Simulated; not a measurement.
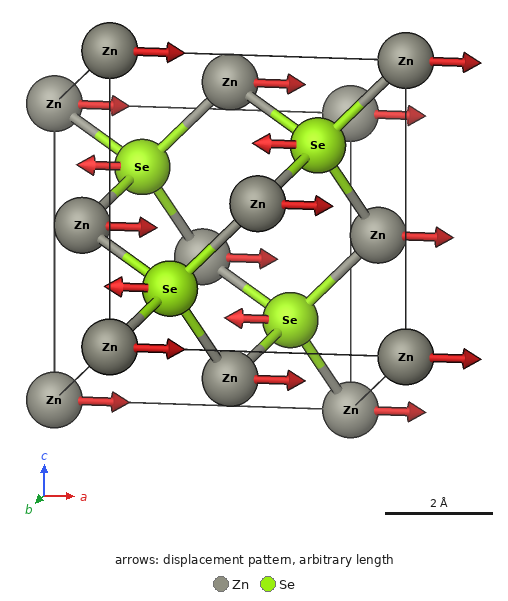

One vibrational mode of a crystal of ZnSe relaxed at −1 GPa at the zone centre. Displacements are drawn as red arrows; their common scale and sign are arbitrary. The picture is a ball-and-stick view of the conventional cell (4 times the calculation's cell), seen from a free direction. Lengths and directions refer to the drawn axes.

These are results of DFT PBEsol, scalar-relativistic, plane waves, PAW, not measurements. Set-up: plane-wave cutoff 420 eV; k-point mesh 8 × 8 × 8; occupations fixed; target pressure -1 GPa; no spin polarisation.

Frequencies are those without the non-analytic (LO–TO) term.

Give the symmetry, activity and frequency of this mode.

Answer. This is the T₂ mode (triply degenerate; one member of the set is drawn) at 203 cm⁻¹, the only optical level, infrared- and Raman-active by symmetry. The Zn sublattice moves against the Se sublattice, along a; the kinetic energy is shared as Zn 55 %, Se 45 %. Its infrared intensity is 8.1 (D/Å)²/amu for the set. The value is the transverse one; the longitudinal partner lies at 241 cm⁻¹.

Cost: the PBEsol phonon run behind this took 50 s (wall time) on one thread of Intel Xeon 6975P-C (Granite Rapids), with a peak memory of 0.8 GiB. Command: `dft run input.yaml --threads 1 --pin off --max-ram 3072MiB --backend cpu --events-out ev --progress --plain --runs-dir out`. The host was shared, so the time is rough. The program was a development build.
